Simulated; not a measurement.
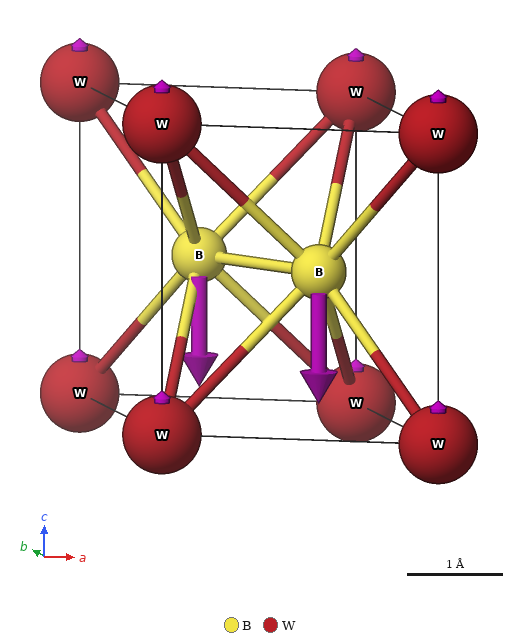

Lattice vibrations of solid B2W, space group P6/mmm (No. 191), at the zone centre. The optical levels lie at 234 (×2), 441, 522, 875 (×2) cm⁻¹. One mode is drawn. The purple arrows are the displacements of the atoms (eigenvector over the root of the mass), of arbitrary overall length and sign. Style: ball-and-stick. Shown: the cell of the calculation, slightly off an axis.

Theory: DFT LDA, scalar-relativistic, plane waves, PAW. Set-up: plane-wave cutoff 420 eV; k-point mesh 18 × 18 × 12; occupations fermi dirac; smearing width 0.15 eV; no spin polarisation.

The frequencies depend somewhat on the k-mesh and the smearing.

Q: To which level does it belong?

A: The level at 441 cm⁻¹. This is the A₂u mode, optical level 2 of 4, counted from below, infrared-active by symmetry. The B sublattice moves against the W sublattice, along c; the kinetic energy is shared as B 89 %, W 11 %. In this calculation the crystal has no gap, so free carriers would screen its infrared response.

Cost: a run of the LDA phonon calculation behind this took 90 s of wall time on one thread of Arm Neoverse V1, with a peak memory of 0.97 GiB. Command: `dft run input.yaml --threads 1 --pin off --max-ram 3072MiB --backend cpu --events-out ev --progress --plain --runs-dir out`. The host was shared, and the program was a development build.
